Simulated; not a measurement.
WSe₂: geometry relaxation (part 1 of 2)

- system: WSe₂ (slab, 3 atoms in the cell)
- method: DFT PBE+D3(BJ), scalar-relativistic, plane waves, PAW, no spin polarisation

The structure derives from an entry of the Crystallography Open Database. It belongs to a series of runs on one base structure; here: biaxial strain -0.040, atoms relaxed.

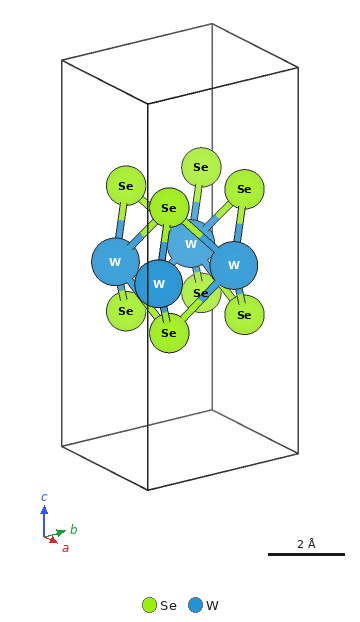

**Figure 1.** The input geometry (ball-and-stick view of the 2 × 2 repeat of the cell, with the vacuum cut short, seen slightly off an axis). An atom can appear more than once, as a periodic image. Near neighbours in the periodic cell (some may lie outside the picture): Se has 3 W at 2.48 Å; W has 6 Se at 2.48 Å.

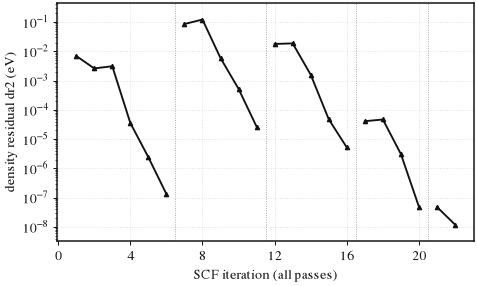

**Figure 2.** Convergence of the self-consistent field: density residual dr2 against the SCF iteration. The dotted lines part the SCF passes of the relaxation: geometry steps, rejected trials and re-solves on a re-selected basis. The 5 passes take 2 to 6 iterations each, 22 in all.

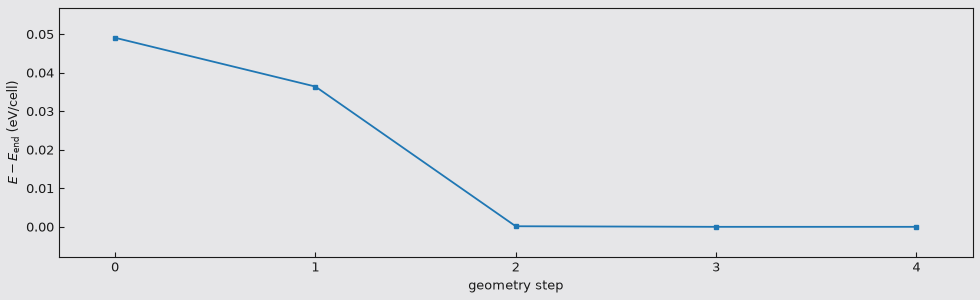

**Figure 3.** Progress of the relaxation, step by step (the first geometry is step 0 here and step 1 in the log).

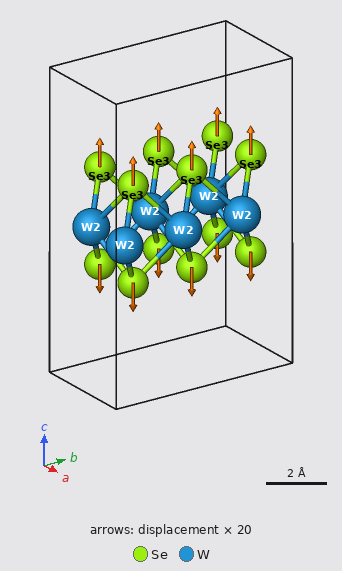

**Figure 4.** The starting structure with the displacements as orange arrows, magnified 20 times (ball-and-stick view of the 2 × 3 repeat of the cell, with the vacuum cut short, seen slightly off an axis). The largest moves, 0.051 Å, are those of Se1 and Se3. W stays in place. The lattice vectors keep their values. Among the contacts that change: Se1–W2 2.481 → 2.516 Å. The energy falls by 49.1 meV per cell of the calculation in 4 geometry steps. Largest force component: 0.98 eV/Å at the start, 0.0017 eV/Å at the end. (Atoms are counted from 1 in the order of the input.)

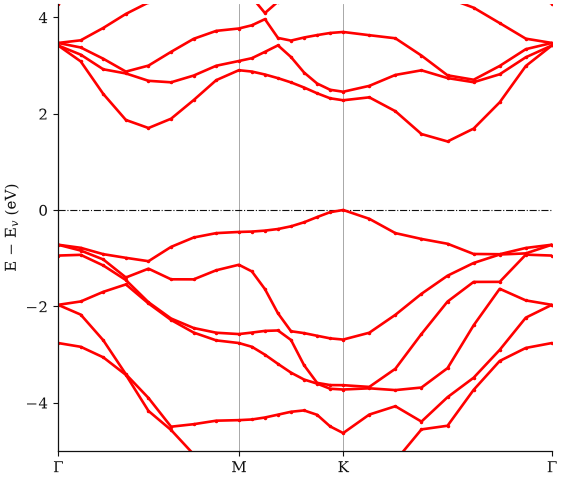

**Figure 5.** Band structure along Γ–M–K–Γ, with energies from the valence-band top. There is a gap of 1.42 eV on this path, indirect, from K to between K and Γ.

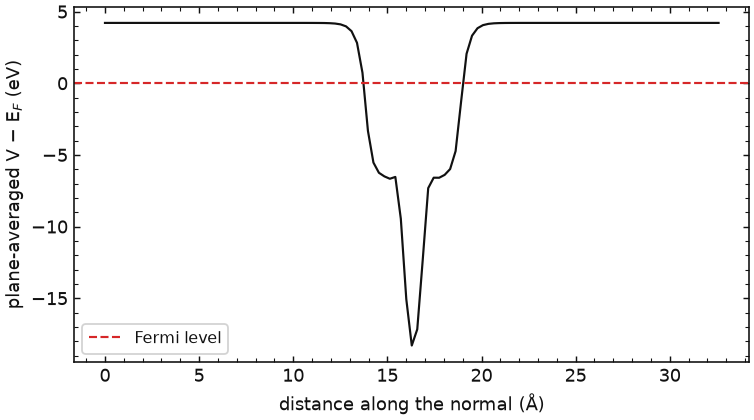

**Figure 6.** Plane average of the electrostatic potential energy of an electron across the cell, from the Fermi level. The vacuum level lies 4.21 eV above the Fermi level.

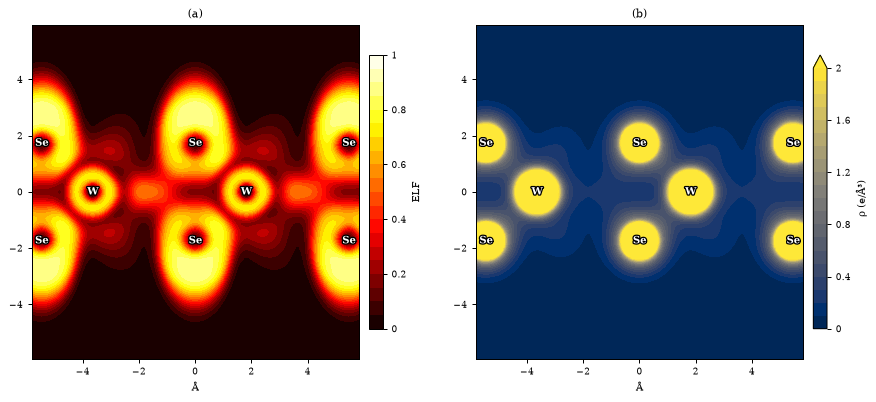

**Figure 7.** (a) ELF; (b) valence charge density (pseudo) on the (110) plane of the calculation cell, a cut from vacuum to vacuum. Atoms in the plane: Se and W. W–Se (2.52 Å): the density is about 0.57 e/Å³ at the midpoint; the ELF is about 0.50 at the midpoint. The density dies away to nearly zero in the vacuum. The strong features right at W lie inside the PAW spheres (semicore, d or f shells) and say nothing about bonding. The fields are those of the smooth PAW valence density.

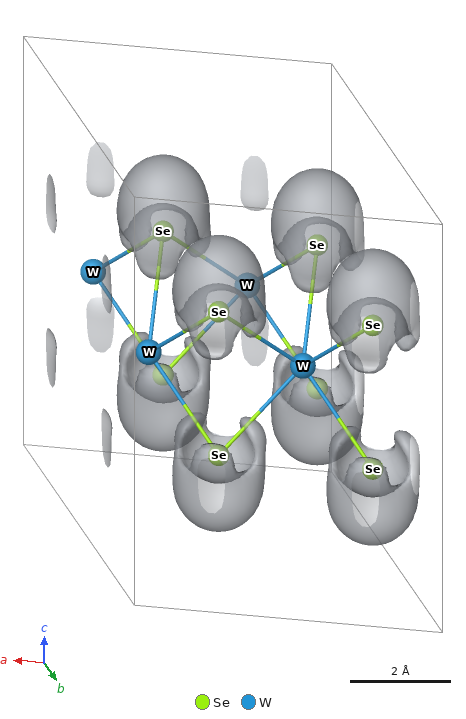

**Figure 8.** Isosurface of the ELF at 0.75 (grey), seen at an oblique angle. Only the valence region is drawn (cores and ρ < 0.01 e/Å³ removed). Sticks mark near contacts. Values along some short contacts: W–Se (2.52 Å): the ELF is about 0.50 at the midpoint.

The input and output of the run follow.

Input file:
```yaml
crystal:
  lattice:
    - [3.1541000303, 0.0, 0.0]
    - [-1.5770500151, 2.7315307523, 0.0]
    - [0.0, 0.0, 32.7374894635]
  atoms:
    - { symbol: Se, position: [0.3333333333, 0.6666666667, 0.4485393955] }
    - { symbol: W, position: [0.6666666667, 0.3333333333, 0.5] }
    - { symbol: Se, position: [0.3333333333, 0.6666666667, 0.5514606045] }
  periodic: [true, true, false]
basis:
  ecutwfc: 420
kpoints:
  mp_grid: { grid: [12, 12, 1] }
  band_path:
    path:
      - [0, 0, 0]
      - [0.5, 0, 0]
      - [0.3333333333333, 0.3333333333333, 0]
      - [0, 0, 0]
    npoints: 8
hamiltonian:
  xc: pbe
  dispersion: d3bj
scf:
  occupations: { method: gaussian, width: 0.02 }
output:
  forces: true
  stress: true
  eigenvalues: true
  write_density: true
  write_potential: true
  elf: true
  volumetric_format: npy
relax:
  adjacent_minimum: "off"
  f_tol: 0.01
  max_steps: 40
```

Run as:
```bash
dft run input.yaml --threads 2 --pin off --max-ram 5120MiB --backend cpu --events-out ev --progress --plain --runs-dir out
```

What the program printed:
```
Warning: output.stress: scf.convergence.dr2_threshold = 1e-7 eV (the SCF's general default) is looser than the 3e-10 eV advised for a printed stress (1e-10 eV for each atom of the cell: 3). What an SCF threshold leaves in a stress goes as its square root, and in the free energy as the threshold itself, and one threshold admits the most on a small cell: of the crystals measured, under no hybrid functional and no lock of the moments, on runs that ended without the residual-converged pass, on stresses that held no estimate of that error, the worst erred by over 100 MPa in a component at 1e-7 eV an atom and by under 5 at 1e-10. Every solve of this run answers to scf.convergence.dr2_threshold, and the tensor of one is reported: a single SCF on the reported geometry and on this run's grids (its basis.xc_grid and basis.ecutrho_ratio typed), with scf.convergence.dr2_threshold at 3e-10 eV or tighter, prints it and tightens no other solve. Else set scf.convergence.dr2_threshold to 3e-10 eV or tighter. The threshold is an SCF's pass mark: one that does not reach it within its budget of iterations ends unconverged, or closes short of it on a stop that the run arms, and scf.convergence.dr2_threshold's page says what that costs each kind of run
Engine: dft, x86_64-unknown-linux-gnu
Pseudopotentials: kind: paw
Pseudopotential: Se, paw, valence charge 16, recommended cutoff 420 eV (normal), Se.paw
Pseudopotential: W, paw, valence charge 14, recommended cutoff 420 eV (normal), W.paw
Functional definition: PBE
  parameter kappa = 0.804
  parameter beta = 0.06672455060314922
  exchange = pbe_x(kappa = kappa, mu = beta*pi^2/3)
  correlation = pbe_c(beta = beta)
Crystal: 3 atoms, lattice volume = 282.051 Å³
Basis set: ecut = 420 eV, 5461 PW (Γ), exchange–correlation on 48×48×450 points (8 copies of the dense FFT grid, shifted against one another)
Bands: 28, of which v1, the nominal top of the filled ones, is band 23 counted from 1 (22 counted from 0)
Symmetry: 12 space group operations
Space group: P-6m2 (ITA 187), of the structure as read, at distance tolerance 6.6e-5 Å
k-points: 19 of 144 (time reversal used)
Non-local potential: Se, projectors of the file, l = 0: 2, l = 1: 2, l = 2: 3, l = 3: 1
Non-local potential: W, projectors of the file, l = 0: 3, l = 1: 2, l = 2: 2, l = 3: 1
PAW form: soft (Blöchl's): semilocal exchange-correlation on the pseudo side does not see the compensation charge
PAW one-centre angular grid: Se, 590 points (default); XC on 64 Gauss nodes
PAW one-centre angular grid: W, 590 points (default); XC on 64 Gauss nodes
Initial density: superposition of atomic densities (neutral atoms: chi_scale 0, normalization atom), corrected by the library's trained network
Initial wavefunctions: pseudopotential atomic-orbital guess
Functional: x = pbe(κ = 0.804, μ = 0.2195149727645171), c = pbe(β = 0.06672455060314922)
SCF iter   1: F=—  HF=-21325.456001 eV  |F-HF|=—  |Δ(HF+E_count)|=         —  Δρ=2.36e-3  dr2=6.98e-3  ethr=1.77e-3  ⟨swp⟩=15.5  Hψ=3814  notcnv=0
preconditioner: auto → Resta (q_TF=auto, 2.017 Å⁻¹)  ε∞=2.0  [insulator: Δε(μ)=1.623 eV  Ē_g=9.301 eV  σ=0.020 eV  W_gap=1.00  n_scr=20 (ndim 8)  ℏωp=9.4 eV  f_vac=0.778  D(μ)=0.00/eV (n_scr^D=0)  ε∞_Penn≈2.0  vacuum switching on, ρ_ref=6.3e-3 e/Å³]
SCF iter   2: F=—  HF=-21325.457697 eV  |F-HF|=—  |Δ(HF+E_count)|=   1.70e-3  Δρ=1.32e-3  dr2=2.61e-3  ethr=1.52e-5  ⟨swp⟩=4.2  Hψ=1622  notcnv=0  defer=19
SCF iter   3: F=—  HF=-21325.459733 eV  |F-HF|=—  |Δ(HF+E_count)|=   2.04e-3  Δρ=7.23e-4  dr2=3.10e-3  ethr=5.67e-6  ⟨swp⟩=3.3  Hψ=938  notcnv=0  defer=19
SCF iter   4: F=—  HF=-21325.459880 eV  |F-HF|=—  |Δ(HF+E_count)|=   1.47e-4  Δρ=1.08e-4  dr2=3.57e-5  ethr=5.67e-6  ⟨swp⟩=2.8  Hψ=844  notcnv=0  defer=19
SCF iter   5: F=—  HF=-21325.459778 eV  |F-HF|=—  |Δ(HF+E_count)|=   1.02e-4  Δρ=3.86e-5  dr2=2.41e-6  ethr=5.43e-9  ⟨swp⟩=28.4  Hψ=7361  notcnv=0
SCF iter   6: F=-21325.459781 eV  HF=-21325.459781 eV  |F-HF|=1.10e-7  |Δ(HF+E_count)|=   2.18e-6  Δρ=6.37e-6  dr2=1.33e-7  ethr=5.23e-9  ⟨swp⟩=18.6  Hψ=5401  notcnv=0
SCF 1 converged in 6 iterations: F = -21325.459781 eV  dr2 = 1.33e-7
  greatest PAW one-centre occupation: 1.000 electrons in one spin orbital (limit 2), on the Se atom at site 2 (counted from 0), in its partial waves of l = 2
relax step   1: F+E_penalty+E_count = -21325.45978079 eV  Δ(F+E_penalty+E_count) = +0.000e0 eV  max|allowed force component| = 9.783e-1 eV/Å  Δτ_max = 0.0000 Å  (6 SCF iters, dr2 threshold 2.50e-6 eV, accepted)
Initial density: handed on by an earlier stage of this run
Initial wavefunctions: those handed on with the density
iter 1 solved again at ethr=2.15e-4 eV; its pass at ethr=3.10e-3 eV (dr2=9.88e-2 eV) is discarded
SCF iter   1: F=—  HF=-21325.486474 eV  |F-HF|=—  |Δ(HF+E_count)|=         —  Δρ=3.94e-3  dr2=8.59e-2  ethr=2.15e-4  ⟨swp⟩=2.6  Hψ=2364  notcnv=0  defer=19
preconditioner: auto → Resta (q_TF=auto, 2.017 Å⁻¹)  ε∞=2.1  [insulator: Δε(μ)=1.259 eV  Ē_g=8.942 eV  σ=0.020 eV  W_gap=1.00  n_scr=20 (ndim 8)  ℏωp=9.4 eV  f_vac=0.774  D(μ)=0.00/eV (n_scr^D=0)  ε∞_Penn≈2.1  vacuum switching on, ρ_ref=5.8e-3 e/Å³]
SCF iter   2: F=—  HF=-21325.487810 eV  |F-HF|=—  |Δ(HF+E_count)|=   1.34e-3  Δρ=3.36e-3  dr2=1.22e-1  ethr=1.87e-4  ⟨swp⟩=4.0  Hψ=991  notcnv=0  defer=19
SCF iter   3: F=—  HF=-21325.473699 eV  |F-HF|=—  |Δ(HF+E_count)|=   1.41e-2  Δρ=1.37e-3  dr2=5.88e-3  ethr=1.87e-4  ⟨swp⟩=3.0  Hψ=950  notcnv=0  defer=19
SCF iter   4: F=—  HF=-21325.472520 eV  |F-HF|=—  |Δ(HF+E_count)|=   1.18e-3  Δρ=3.29e-4  dr2=5.23e-4  ethr=1.28e-5  ⟨swp⟩=3.7  Hψ=1107  notcnv=0  defer=19
SCF iter   5: F=-21325.472446 eV  HF=-21325.472458 eV  |F-HF|=1.14e-5  |Δ(HF+E_count)|=   6.20e-5  Δρ=8.27e-5  dr2=2.66e-5  ethr=1.30e-7  ⟨swp⟩=29.6  Hψ=7952  notcnv=0
SCF 2 converged in 5 iterations: F = -21325.472446 eV  dr2 = 2.66e-5
  Residual-converged pass: ⟨swp⟩=1.5  Hψ=629  notcnv=0  max |occ|·‖R‖ = 7.0e-9 eV (tolerance 1.0e-8 eV)  dr2=2.66e-5  dr2_onsite=1.58e-6  max |Δocc| = 0.0e0
  greatest PAW one-centre occupation: 1.000 electrons in one spin orbital (limit 2), on the Se atom at site 0 (counted from 0), in its partial waves of l = 2
relax step   2: F+E_penalty+E_count = -21325.47244618 eV  Δ(F+E_penalty+E_count) = -1.267e-2 eV  max|allowed force component| = 7.704e-1 eV/Å  Δτ_max = 0.0975 Å  (5 SCF iters, dr2 threshold 5.98e-5 eV, accepted)
```

Timing: the PBE+D3(BJ) relaxation behind this (3 atoms in its input) took 24 s of wall time on 2 threads of Intel Xeon 6975P-C (Granite Rapids), with a peak memory of 0.59 GiB. The host was shared, and the program was a development build.
